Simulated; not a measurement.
## Ga₂Cu (space group P4/mmm, No. 123): the states at the Fermi level

The calculation's input:

```yaml
crystal:
  lattice:
    - [2.83, 0.0, 0.0]
    - [0.0, 2.83, 0.0]
    - [0.0, 0.0, 5.839]
  atoms:
    - { symbol: Ga, position: [0.5, 0.5, 0.295] }
    - { symbol: Ga, position: [0.5, 0.5, 0.705] }
    - { symbol: Cu, position: [0.0, 0.0, 0.0] }
basis:
  ecutwfc: 420
kpoints:
  mp_grid: { grid: [14, 14, 8] }
hamiltonian:
  xc: pbe
scf:
  occupations: { method: gaussian, width: 0.05 }
output:
  forces: true
  eigenvalues: true
  eigenstates:
    nscf_kmesh: { grid: [24, 24, 12] }
    top_band: c12
    de_dk: true
    localisation: true
  stress: true
checkpoint:
  write: ck
  compress: false
  write_wavefunctions: false
  write_every: 100000
magnetization:
  noncollinear: true
  spin_orbit: true
```

Run with:

```sh
dft run input.yaml --threads 1 --pin off --max-ram 3072MiB --backend cpu --events-out ev --progress --plain --runs-dir out
```

These are results of an electronic-structure code, DFT PBE, spin-orbit coupling, plane waves, PAW; levels and slopes on a dense k mesh at the converged density, not measurements. Non-magnetic. With an inversion centre and no moment every band is doubly degenerate; a pair is shown and named once. The levels come from a k mesh of 24×24×12 points. Cell and positions as given, without relaxation (largest force 1.0 eV/Å).

## 1. The sheets

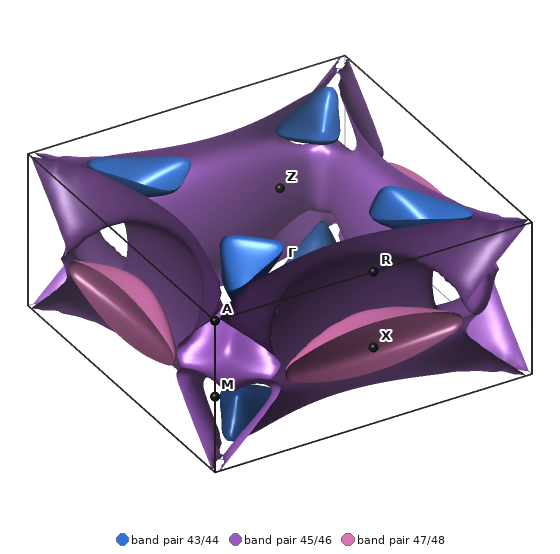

Fermi surface of this crystal. Each colour is one band. The brighter face of a sheet looks towards empty states.

**Describe the Fermi surface sheet by sheet.**

Three doubly degenerate bands cross the Fermi level; this is a three-dimensional metal.

Band pair 43/44: four hole pockets on the A–Z line (each 0.66 % of the zone).
Band pair 45/46: a sheet that is open in all directions, neither an electron nor a hole pocket (the band is filled at R and X and empty at Γ, Z and M).
Band pair 47/48: two electron pockets centred at X (each 1.6 % of the zone).
A pocket cut by a face of the zone is counted once with the part on the opposite face.

**How large are the density of states and the plasma frequency?**

The density of states at the Fermi level is 0.81 states/eV per primitive cell. The intraband plasma frequencies along the cartesian axes x, y and z of the cell as given are 7.7, 7.7 and 6.0 eV.

## 2. Speeds

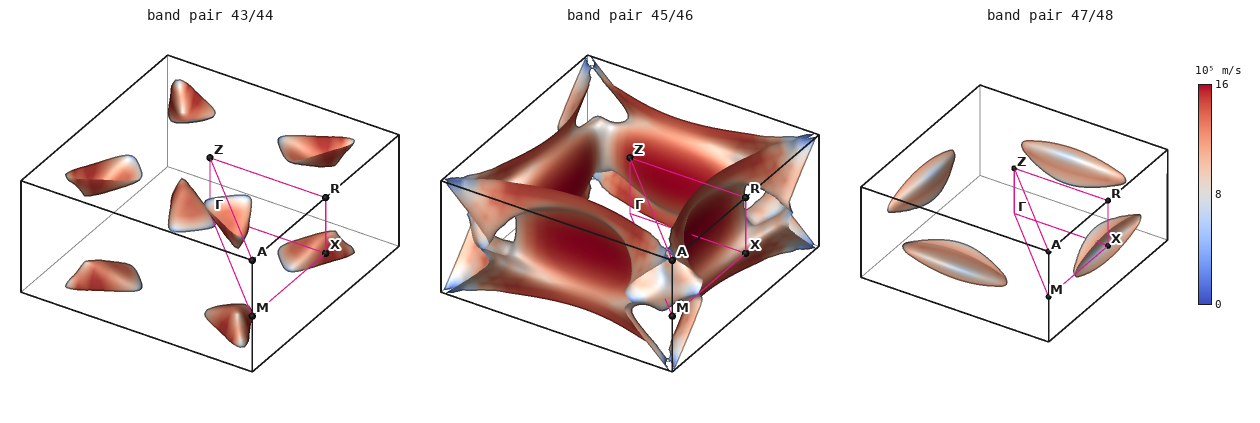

Fermi surface of this crystal, coloured by the Fermi speed.

**Give the range and mean of the Fermi speed for each band.**

Band pair 43/44: 7.5 to 15 × 10⁵ m/s over most of the sheet, 11 × 10⁵ m/s on average over states. Band pair 45/46: 7.1 to 16 × 10⁵ m/s over most of the sheet, 11 × 10⁵ m/s on average over states. Band pair 47/48: 7.5 to 12 × 10⁵ m/s over most of the sheet, 9.6 × 10⁵ m/s on average over states.

**Which of these bands adds most to the density of states at the Fermi level?**

Band pair 45/46, with 0.53 of 0.81 states/eV per cell.

## 3. Cuts and bands

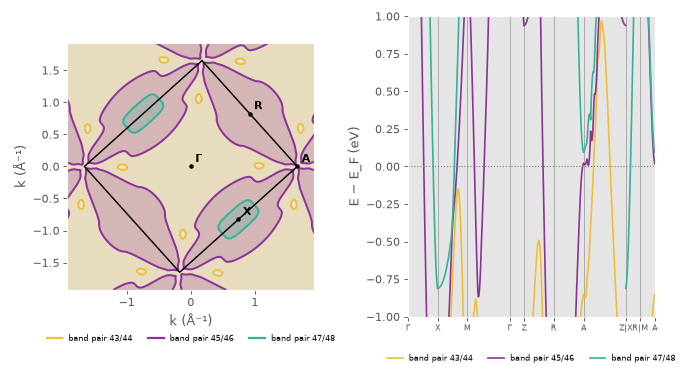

This crystal: cut through the Fermi surface in the plane through Γ, A and R, filled states shaded, and the bands that cross the Fermi level.

**Give each band's level at the labelled points, in eV from the Fermi level.**

| band | Γ | Z | M | A | R | X |
| --- | --- | --- | --- | --- | --- | --- |
| band pair 43/44 | below | below | below | −0.85 | below | below |
| band pair 45/46 | above | +0.94 | above | +0.02 | below | below |
| band pair 47/48 | above | above | above | +0.10 | above | −0.81 |

Negative values are filled states; "above" and "below" lie outside the plotted window.

## 4. Weight on the atoms

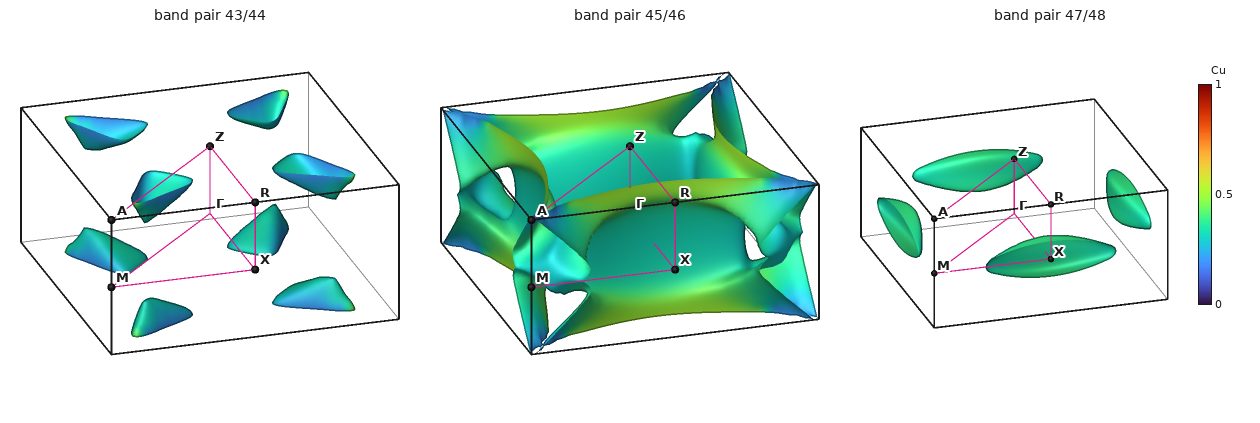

Fermi surface of this crystal, coloured by the weight of the states on Cu (Voronoi cells).

**How much Cu character do the sheets have, and what else?**

Band pair 43/44: Ga (71 %) and Cu (29 %). Band pair 45/46: Ga (64 %) and Cu (36 %). Band pair 47/48: Ga (63 %) and Cu (37 %).

Necks and pockets thinner than about two mesh steps aren't resolved, so separate pockets may in truth be joined.

The run (self-consistency and the dense mesh) took 6.6 min on 1 thread of Intel(R) Xeon(R) Platinum 8488C (Sapphire Rapids) (shared host), peak memory 1.6 GiB.
